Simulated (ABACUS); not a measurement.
## Geometry relaxation, with input and output: GaAs (part 2 of 2)

GaAs (F-43m, 2 atoms in the cell); Kohn-Sham DFT of a periodic cell, PBE, SPMS ONCV 1.0 PBE, no spin polarisation (ABACUS 3.10.1); cutoff 1142.88 eV, 6×6×6 k-mesh, fermi-dirac of 0.05 eV. The structure derives from an entry of the Crystallography Open Database.

Geometry of the input (Å; fractional positions):
```
0.0000  2.8268  2.8268
2.8268  0.0000  2.8268
2.8268  2.8268  0.0000
As 0.2500  0.2500  0.2500
Ga 0.0000  0.0000  0.0000
```

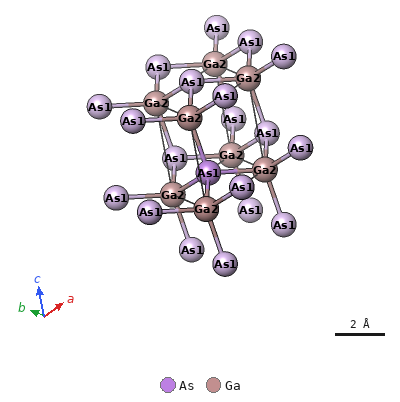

Figure 1. The geometry at step 2 of the log (ball-and-stick view of the cell of the calculation, seen slightly off an axis; neighbours outside the cell are drawn fainter; atoms are numbered from 1 in the order of the input).

### The program's output, continued
```
 SETUP K-POINTS
                                    nspin = 1
                   Input type of k points = Monkhorst-Pack(Gamma)
                                   nkstot = 216
                       right hand lattice = 1
(for reciprocal lattice: )
                             BRAVAIS TYPE = 2
                     BRAVAIS LATTICE NAME = 02. Cubic I (body-centered)
                                    ibrav = 2
                       right hand lattice = 1
(for k-lattice: )
                             BRAVAIS TYPE = 2
                     BRAVAIS LATTICE NAME = 02. Cubic I (body-centered)
                                    ibrav = 2
                       right hand lattice = 1
                        ROTATION MATRICES = 48
                               nkstot_ibz = 16
K-POINTS REDUCTION ACCORDING TO SYMMETRY
     IBZ    DIRECT_X    DIRECT_Y    DIRECT_Z  WEIGHT  ibz2bz
       1  0.00000000  0.00000000  0.00000000  0.0046       0
       2  0.16666667  0.16666667  0.16666667  0.0370       1
       3  0.33333333  0.33333333  0.33333333  0.0370       2
       4  0.50000000  0.50000000  0.50000000  0.0185       3
       5  0.16666667  0.16666667  0.00000000  0.0278       7
       6  0.33333333  0.33333333  0.16666667  0.1111       8
       7  0.50000000  0.50000000  0.33333333  0.1111       9
       8  0.50000000  0.33333333  0.33333333  0.1111      10
       9  0.33333333  0.16666667  0.16666667  0.0556      11
      10  0.33333333  0.33333333  0.00000000  0.0278      14
      11  0.50000000  0.50000000  0.16666667  0.1111      15
      12 -0.33333333  0.33333333  0.33333333  0.0556      16
      13  0.50000000  0.50000000  0.00000000  0.0139      21
      14  0.50000000  0.33333333  0.16666667  0.1111      51
      15  0.50000000  0.33333333 -0.33333333  0.1111      52
      16  0.50000000  0.33333333 -0.16666667  0.0556      58

                               nkstot now = 16
[... K-POINTS DIRECT COORDINATES: 16 rows ...]

           k-point number in this process = 4
       minimum distributed K point number = 4
[... stars of the k points ...]

[... K-POINTS CARTESIAN COORDINATES: 4 rows ...]

[... K-POINTS DIRECT COORDINATES: 4 rows ...]

 SETUP PLANE WAVES FOR WAVE FUNCTIONS
     energy cutoff for wavefunc (unit:Ry) = 84
              fft grid for wave functions = [ 45, 45, 45 ]
                    number of plane waves = 4909
                         number of sticks = 379

 PARALLEL PW FOR WAVE FUNCTIONS
     PROC   COLUMNS(POT)             PW
        1            379           4909
 --------------- sum -------------------
        1            379           4909

 SETUP NONLOCAL PSEUDOPOTENTIALS IN PLANE WAVE BASIS
 As non-local projectors:
 projector 1 L=0
 projector 2 L=0
 projector 3 L=1
 projector 4 L=1
 projector 5 L=2
 projector 6 L=2
 Ga non-local projectors:
 projector 1 L=0
 projector 2 L=0
 projector 3 L=1
 projector 4 L=1
 projector 5 L=2
 projector 6 L=2
      TOTAL NUMBER OF NONLOCAL PROJECTORS = 36

 Init Non-Local PseudoPotential table :
 Init Non-Local-Pseudopotential done.

                                     npwx = 4279

 Make real space PAO into reciprocal space.
       max mesh points in Pseudopotential = 701
     dq(describe PAO in reciprocal space) = 0.01
                                    max q = 1104

 number of pseudo atomic orbitals for As is 3
WARNING: norm of atomic wavefunction # 2 of atomic type As is 0.999979, renormalized
WARNING: norm of atomic wavefunction # 3 of atomic type As is 0.998412, renormalized

 number of pseudo atomic orbitals for Ga is 3
WARNING: norm of atomic wavefunction # 2 of atomic type Ga is 0.99965, renormalized
WARNING: norm of atomic wavefunction # 3 of atomic type Ga is 0.983935, renormalized

 -------------------------------------------
 SELF-CONSISTENT
 -------------------------------------------
                                 init_chg = atomic

 PW ALGORITHM --------------- ION=   1  ELEC=   1--------------------------------
 Notice: Threshold on eigenvalues was too large.
 hsover_error=0.28 > DRHO=0.0538002
 Origin diag ethr = 0.01
 New diag ethr = 0.000192144

 Density error is 0.0540679776148
                          Error Threshold = 0.000192143654698
----------------------------------------------------------
     Energy           Rydberg                 eV
----------------------------------------------------------
 E_KohnSham     -345.6246461667      -4702.4645571005
 E_Harris       -345.4656076906      -4700.3007276242
 E_Fermi        0.6130866535         8.3414718555
----------------------------------------------------------

 PW ALGORITHM --------------- ION=   1  ELEC=   2--------------------------------

 Density error is 0.00528927845708
                          Error Threshold = 0.000193099920053
----------------------------------------------------------
     Energy           Rydberg                 eV
----------------------------------------------------------
 E_KohnSham     -345.6343126526      -4702.5960763883
 E_Harris       -345.5294726912      -4701.1696555352
 E_Fermi        0.6319552989         8.5981929468
----------------------------------------------------------

 PW ALGORITHM --------------- ION=   1  ELEC=   3--------------------------------

 Density error is 0.000557762135342
                          Error Threshold = 1.88902802038e-05
----------------------------------------------------------
     Energy           Rydberg                 eV
----------------------------------------------------------
 E_KohnSham     -345.6352697240      -4702.6090980134
 E_Harris       -345.5201793758      -4701.0432134927
 E_Fermi        0.6319828394         8.5985676547
----------------------------------------------------------

 PW ALGORITHM --------------- ION=   1  ELEC=   4--------------------------------

 Density error is 1.05020091335e-05
                          Error Threshold = 1.99200762622e-06
----------------------------------------------------------
     Energy           Rydberg                 eV
----------------------------------------------------------
 E_KohnSham     -345.6353428050      -4702.6100923308
 E_Harris       -345.6289851985      -4702.5235926572
 E_Fermi        0.6354380752         8.6455785483
----------------------------------------------------------

 PW ALGORITHM --------------- ION=   1  ELEC=   5--------------------------------

 Density error is 2.37492220667e-06
                          Error Threshold = 3.75071754768e-08
----------------------------------------------------------
     Energy           Rydberg                 eV
----------------------------------------------------------
 E_KohnSham     -345.6353495888      -4702.6101846302
 E_Harris       -345.6245330346      -4702.4630178603
 E_Fermi        0.6356290290         8.6481766088
----------------------------------------------------------

 PW ALGORITHM --------------- ION=   1  ELEC=   6--------------------------------

 Density error is 4.54853870889e-07
                          Error Threshold = 8.48186502382e-09
----------------------------------------------------------
     Energy           Rydberg                 eV
----------------------------------------------------------
 E_KohnSham     -345.6353503301      -4702.6101947162
 E_Harris       -345.6383962890      -4702.6516371125
 E_Fermi        0.6358671586         8.6514165280
----------------------------------------------------------

 PW ALGORITHM --------------- ION=   1  ELEC=   7--------------------------------

 Density error is 4.62478785766e-08
                          Error Threshold = 1.62447811032e-09
----------------------------------------------------------
     Energy           Rydberg                 eV
----------------------------------------------------------
 E_KohnSham     -345.6353503595      -4702.6101951160
 E_Harris       -345.6358081130      -4702.6164231709
 E_Fermi        0.6358458899         8.6511271528
----------------------------------------------------------

 PW ALGORITHM --------------- ION=   1  ELEC=   8--------------------------------

 Density error is 9.77120578767e-10
                          Error Threshold = 1.65170994916e-10
----------------------------------------------------------
     Energy           Rydberg                 eV
----------------------------------------------------------
 E_KohnSham     -345.6353503715      -4702.6101952789
 E_KS(sigma->0) -345.6353210266      -4702.6097960213
 E_Harris       -345.6353131146      -4702.6096883720
 E_band         -22.0733509822       -300.3233473112
 E_one_elec     -173.6855687400      -2363.1133952352
 E_Hartree      103.5904119199       1409.4198602778
 E_xc           -80.5315702074       -1095.6882237072
 E_Ewald        -195.0085646542      -2653.2276380991
 E_entropy(-TS) -0.0000586898        -0.0007985152
 E_descf        0.0000000000         0.0000000000
 E_exx          0.0000000000         0.0000000000
 E_Fermi        0.6358540882         8.6512386968
----------------------------------------------------------

 charge density convergence is achieved
 final etot is -4702.6101953 eV
 EFERMI = 8.6512386968 eV

 STATE ENERGY(eV) AND OCCUPATIONS    NSPIN == 1
 1/4 kpoint (Cartesian) = 0.0000 0.0000 0.0000 (4279 pws)
       1       -26.6013     0.00925926
       2       -26.6013     0.00925926
       3       -26.6013     0.00925926
       4       -26.5924     0.00925926
       5       -26.5924     0.00925926
       6       -6.20511     0.00925926
       7       -6.20511     0.00925926
       8       -6.20511     0.00925926
       9       -6.13970     0.00925926
      10       -6.13970     0.00925926
      11       -3.82642     0.00925926
      12        8.54855     0.00820667
      13        8.54855     0.00820667
      14        8.54855     0.00820667
      15        8.68375     0.00317535
      16        12.2756    3.06272e-34
      17        12.2756    3.06272e-34
      18        12.2756    3.06272e-34

 2/4 kpoint (Cartesian) = 0.028982 0.028982 0.028982 (4155 pws)
       1       -26.6012      0.0740741
       2       -26.6011      0.0740741
       3       -26.6011      0.0740741
       4       -26.5924      0.0740741
       5       -26.5924      0.0740741
       6       -6.22244      0.0740741
       7       -6.20014      0.0740741
       8       -6.20014      0.0740741
       9       -6.13981      0.0740741
      10       -6.13981      0.0740741
      11       -3.53032      0.0740741
      12        5.84409      0.0740741
      13        8.19712      0.0740657
      14        8.19712      0.0740657
      15        9.97320    2.43922e-13
      16        12.7902    8.30864e-38
      17        12.7902    8.30864e-38
      18        13.0833    2.36132e-40

 3/4 kpoint (Cartesian) = 0.057964 0.057964 0.057964 (4206 pws)
       1       -26.6011      0.0740741
       2       -26.6007      0.0740741
       3       -26.6007      0.0740741
       4       -26.5923      0.0740741
       5       -26.5923      0.0740741
       6       -6.25393      0.0740741
       7       -6.19193      0.0740741
       8       -6.19193      0.0740741
       9       -6.13828      0.0740741
      10       -6.13828      0.0740741
      11       -2.77086      0.0740741
      12        3.34190      0.0740741
      13        7.68541      0.0740741
      14        7.68541      0.0740741
      15        9.61884    2.91888e-10
      16        13.2150    1.69722e-41
      17        13.2150    1.69722e-41
      18        15.5465    9.51208e-62

 4/4 kpoint (Cartesian) = 0.086947 0.086947 0.086947 (4164 pws)
       1       -26.6011      0.0370370
       2       -26.6006      0.0370370
       3       -26.6006      0.0370370
       4       -26.5922      0.0370370
       5       -26.5922      0.0370370
       6       -6.26847      0.0370370
       7       -6.18892      0.0370370
       8       -6.18892      0.0370370
       9       -6.13640      0.0370370
      10       -6.13640      0.0370370
      11       -2.21815      0.0370370
      12        2.17828      0.0370370
      13        7.48241      0.0370370
      14        7.48241      0.0370370
      15        9.41107    9.30778e-09
      16        13.1764    1.83586e-41
      17        13.1764    1.83586e-41
      18        16.2577    3.15772e-68

------------------------------------------------------------------------------------------
 TOTAL-FORCE (eV/Angstrom)
------------------------------------------------------------------------------------------
                       As1         0.0000000000         0.0000000000         0.0000000000
                       Ga1         0.0000000000         0.0000000000         0.0000000000
------------------------------------------------------------------------------------------

----------------------------------------------------------------
 TOTAL-STRESS (KBAR)
----------------------------------------------------------------
         0.1882637513        -0.0000000000         0.0000000000
         0.0000000000         0.1882637513        -0.0000000000
         0.0000000000        -0.0000000000         0.1882637513
----------------------------------------------------------------
 TOTAL-PRESSURE: 0.188264 KBAR

 --------------------------------------------
 !FINAL_ETOT_IS -4702.6101952789404095 eV
 --------------------------------------------
```

### File opt.log
```
      Step          Energy          fmax
BFGS:    0    -4702.585878        0.487961
BFGS:    1    -4702.594987        0.381013
BFGS:    2    -4702.610077        0.031040
BFGS:    3    -4702.610195        0.002793
```

### Standard output
```
ABACUS v3.10.1

               Atomic-orbital Based Ab-initio Computation at UStc

%%%%%%%%%%%%%%%%%%%%%%%%%%%%%%%%%%%%%%%%%%%%%%%%%%%%%%%%%%%%%%%%%%%%%%%%%%%%%%%%%%%%%%%%%%%%%%%%%%%%%%%%%
 Warning: the number of valence electrons in pseudopotential > 5 for As: [Ar] 3d10 4s2 4p3
 Warning: the number of valence electrons in pseudopotential > 3 for Ga: [Ar] 3d10 4s2 4p1
 Pseudopotentials with additional electrons can yield (more) accurate outcomes, but may be less efficient.
 If you're confident that your chosen pseudopotential is appropriate, you can safely ignore this warning.
%%%%%%%%%%%%%%%%%%%%%%%%%%%%%%%%%%%%%%%%%%%%%%%%%%%%%%%%%%%%%%%%%%%%%%%%%%%%%%%%%%%%%%%%%%%%%%%%%%%%%%%%%

 UNIFORM GRID DIM        : 45 * 45 * 45
 UNIFORM GRID DIM(BIG)   : 45 * 45 * 45
 ---------------------------------------------------------
 Self-consistent calculations for electrons
 ---------------------------------------------------------
 SPIN    KPOINTS         PROCESSORS  THREADS
 1       16              4           4
 ---------------------------------------------------------
 Use plane wave basis
 ---------------------------------------------------------
 ELEMENT NATOM       XC
 As      1
 Ga      1
 ---------------------------------------------------------
 Initial plane wave basis and FFT box
 ---------------------------------------------------------
 -------------------------------------------
 SELF-CONSISTENT :
 -------------------------------------------
 START CHARGE      : atomic
 ITER       ETOT/eV          EDIFF/eV         DRHO
 DA1     -4.70246456e+03   0.00000000e+00   5.4068e-02
 DA2     -4.70259608e+03  -1.31519288e-01   5.2893e-03
 DA3     -4.70260910e+03  -1.30216251e-02   5.5776e-04
 DA4     -4.70261009e+03  -9.94317336e-04   1.0502e-05
 DA5     -4.70261018e+03  -9.22994472e-05   2.3749e-06
 DA6     -4.70261019e+03  -1.00859932e-05   4.5485e-07
 DA7     -4.70261020e+03  -3.99802363e-07   4.6248e-08
 DA8     -4.70261020e+03  -1.62941824e-07   9.7712e-10
----------------------------------------------------------------
 TOTAL-STRESS (KBAR)
----------------------------------------------------------------
         0.1882637513        -0.0000000000         0.0000000000
         0.0000000000         0.1882637513        -0.0000000000
         0.0000000000        -0.0000000000         0.1882637513
----------------------------------------------------------------
 TOTAL-PRESSURE: 0.188264 KBAR
```

### Trajectory as extended XYZ (Å, eV, eV/Å), 4 frames, from step=0 to step=3
```
2
Lattice="0.0000 2.8268 2.8268 2.8268 0.0000 2.8268 2.8268 2.8268 0.0000" Properties=species:S:1:pos:R:3:forces:R:3 step=0 energy=-4702.58588 pressure_GPa=3.46
As    1.4134    1.4134    1.4134    0.0000   0.0000   0.0000
Ga    0.0000    0.0000    0.0000    0.0000   0.0000   0.0000
2
Lattice="-0.0000 2.8367 2.8367 2.8367 -0.0000 2.8367 2.8367 2.8367 -0.0000" Properties=species:S:1:pos:R:3:forces:R:3 step=1 energy=-4702.59499 pressure_GPa=2.67
As    1.4184    1.4184    1.4184    0.0000   0.0000   0.0000
Ga    0.0000    0.0000    0.0000    0.0000   0.0000   0.0000
2
Lattice="0.0000 2.8722 2.8722 2.8722 0.0000 2.8722 2.8722 2.8722 0.0000" Properties=species:S:1:pos:R:3:forces:R:3 step=2 energy=-4702.61008 pressure_GPa=0.21
As    1.4361    1.4361    1.4361    0.0000   0.0000   0.0000
Ga    0.0000    0.0000    0.0000    0.0000   0.0000   0.0000
2
Lattice="0.0000 2.8753 2.8753 2.8753 0.0000 2.8753 2.8753 2.8753 0.0000" Properties=species:S:1:pos:R:3:forces:R:3 step=3 energy=-4702.61020 pressure_GPa=0.02
As    1.4377    1.4377    1.4377    0.0000   0.0000   0.0000
Ga    0.0000    0.0000    0.0000    0.0000   0.0000   0.0000
```

### Summary

| quantity | value |
| --- | --- |
| outcome | converged |
| space group (tolerance 0.01 Å) | F-43m (216) |
| electrons treated | 28 |
| free energy | −4702.6102 eV |
| Fermi energy | 8.651 eV |
| gap on the k-point mesh | 0.14 eV |
| pressure | 0.02 GPa |
| final volume | 47.54 Å³ |
| largest force (length of the vector) at the end | under 0.001 eV/Å |
| final cell | a = 4.066 Å, b = 4.066 Å, c = 4.066 Å, α = 60.00°, β = 60.00°, γ = 60.00° |
| hardware | 4 threads of Intel Xeon @ 2.90GHz (Ice Lake), 12 GiB of memory available, shared host |
